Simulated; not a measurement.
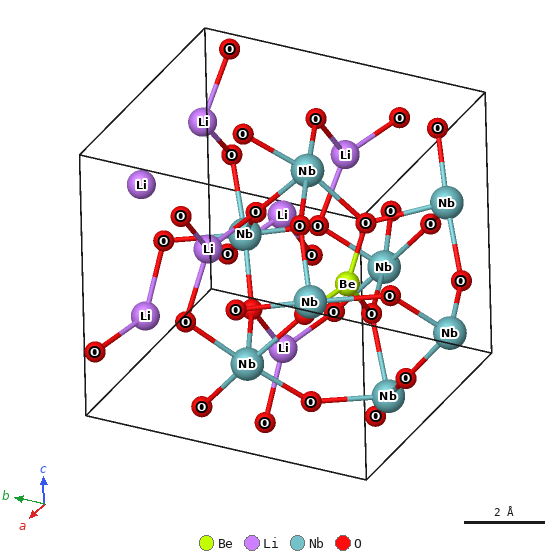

The figure gives a ball-and-stick picture of the atoms, viewed from a general direction. Thin lines show the supercell, with boundary atoms drawn in all their periodic places. The host is LiNbO₃, in a cell of 40 sites, and the cell is neutral.

### Identify the point defect.

Beryllium on a lithium site (a substitutional impurity). It is bonded to three O in a trigonal planar arrangement at about 1.6 Å.

The calculation used DFT PBE, scalar-relativistic, plane waves, PAW, with cutoff 420 eV, 2×2×2 k-points, Gaussian smearing of 0.01 eV, collinear spins.

### Does the cell have a net magnetic moment?

Yes, a net moment of 1.0 μB per cell in this solution.

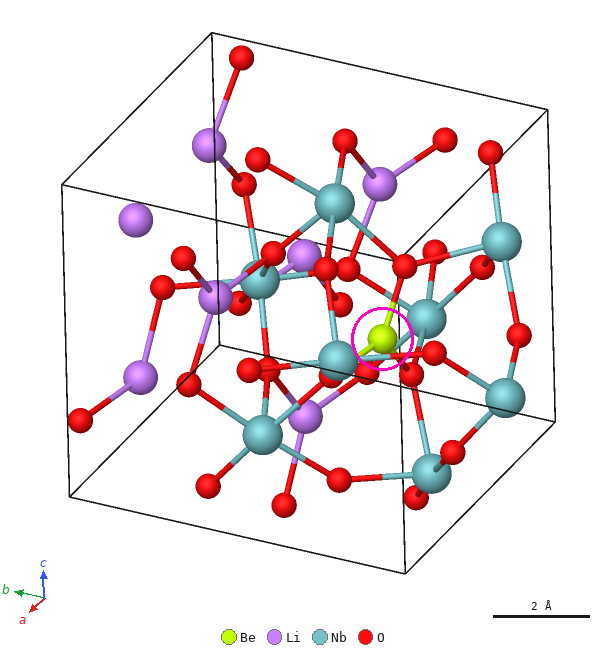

The same cell with a ring at the defect's site.

The atoms were relaxed in the host's cell with the program, DFT PBE, scalar-relativistic, plane waves, PAW.

Timing: the PBE relaxation behind this (40 atoms in its input) needed 7.4 min (wall time) on 4 threads of Arm Neoverse V1, with a peak memory of 1.7 GiB. The machine was shared with other jobs. The program was a development build.
